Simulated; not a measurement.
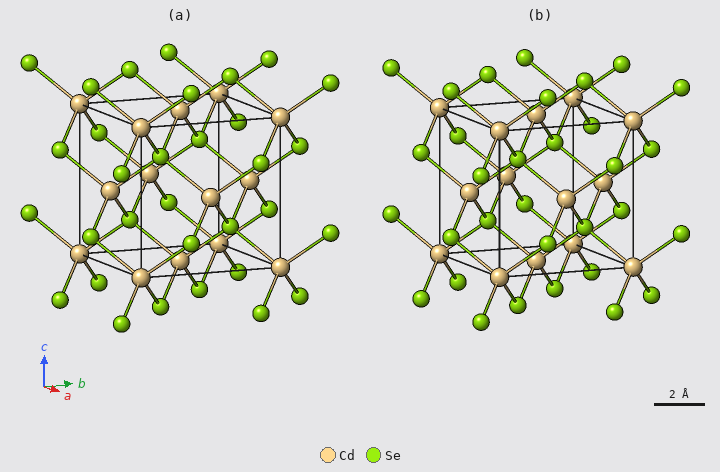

Left: a symmetric starting cell of CdSe. Right: the same structure after one change, at the same scale. The picture is a ball-and-stick view of the conventional cell (4 times the calculation's cell), seen slightly off an axis. Lengths and directions refer to the drawn axes.

Level of theory: DFT PBE, scalar-relativistic, plane waves, PAW. Settings: plane-wave cutoff 420 eV; k-point mesh 10 × 10 × 10; occupations gaussian; smearing width 0.05 eV; no spin polarisation.

**What distinguishes the right structure from the left one?**

The cell is strained by −4.1 % along b and −2.6 % across it (volume −9.1 %), the atoms keeping their fractional coordinates. No relaxation follows. The starting cell wasn't computed here and needn't be at equilibrium, so the pressure needn't be due to the change alone.

**How do the computed properties respond?**

The pressure is 7.3 GPa (not all of it need come from the change, since the unchanged cell can be under pressure at this level too). All forces vanish by symmetry. Among the bonded contacts that change: Cd–Se 2.659 → 2.576 Å. The space group (tolerance 0.01 Å) goes from F-43m (No. 216) to I-4m2 (No. 119).

The PBE single point behind this (2 atoms in its input) needed 22 s of wall time on one thread (processor not recorded). Launch command: `dft run input.yaml --threads 1 --pin off --max-ram 1331MiB --backend cpu --events-out ev --progress --plain --runs-dir out`. The program was a development build.
